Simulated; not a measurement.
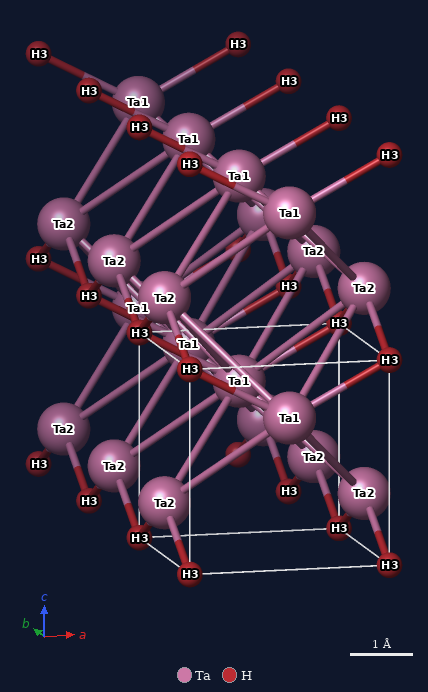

Reference structure: a crystal of Ta2H (set up in P-4m2). A ball-and-stick model of the cell of the calculation, repeated 1 × 3 × 2 with one cell outlined, seen slightly off an axis.

Method: DFT PBEsol, scalar-relativistic, plane waves, PAW. (plane-wave cutoff 420 eV; k-point mesh 12 × 12 × 12; occupations gaussian; smearing width 0.1 eV; no spin polarisation)

Change: The crystal is put under a hydrostatic pressure of 20 GPa. Cell and atoms are relaxed at that pressure.

Input file:
```yaml
crystal:
  lattice:
    - [3.2651907769, 0.0, 0.0]
    - [0.0, 3.2651907769, 0.0]
    - [0.0, 0.0, 3.2851973283]
  atoms:
    - { symbol: Ta, position: [0.5, 0.0, 0.7400330151] }
    - { symbol: Ta, position: [0.0, 0.5, 0.2599669849] }
    - { symbol: H, position: [0.0, 0.0, 0.0] }
basis:
  ecutwfc: 420
kpoints:
  mp_grid: { grid: [12, 12, 12] }
hamiltonian:
  xc: pbesol
scf:
  occupations: { method: gaussian, width: 0.1 }
output:
  forces: true
  stress: true
  eigenvalues: true
relax:
  adjacent_minimum: "off"
  f_tol: 0.008
  max_steps: 50
  cell: { stress_tol: 0.08, p_target: 20.0 }
```

**What is the effect?**

It costs 57.3 meV per atom. Pressure: 0.0 GPa before, 20.0 GPa after. It is metallic before and after. The drawn cell changes as follows: a = b 3.347 → 3.273 Å (−2.2 %), c 3.393 → 3.274 Å (−3.5 %); the volume changes by −7.7 %. No atom moves by more than 0.005 Å relative to the cell. Some distances before and after: Ta–Ta 2.952 → 2.873 Å, Ta–Ta 2.873 → 2.797 Å, H–Ta 1.892 → 1.845 Å. The space group stays P-4m2 (No. 115).

The changed structure in the same view:

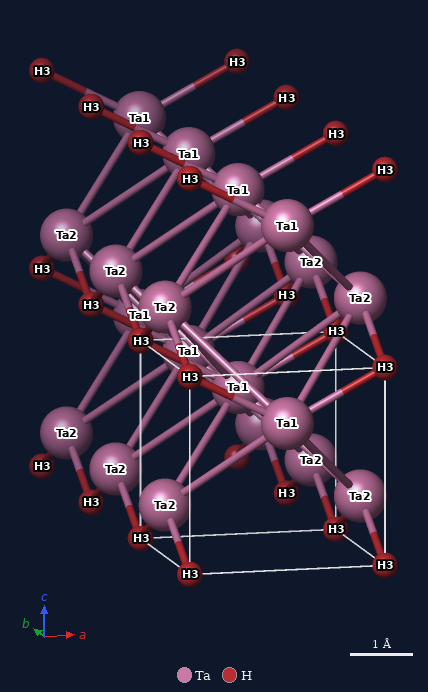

Of two of the runs behind this (inputs of 3 atoms), the shorter took 37 s of wall time and the longer 70 s, on one thread (processor not recorded). Of these: PBEsol cell relaxation, 70 s. The program was a development build.
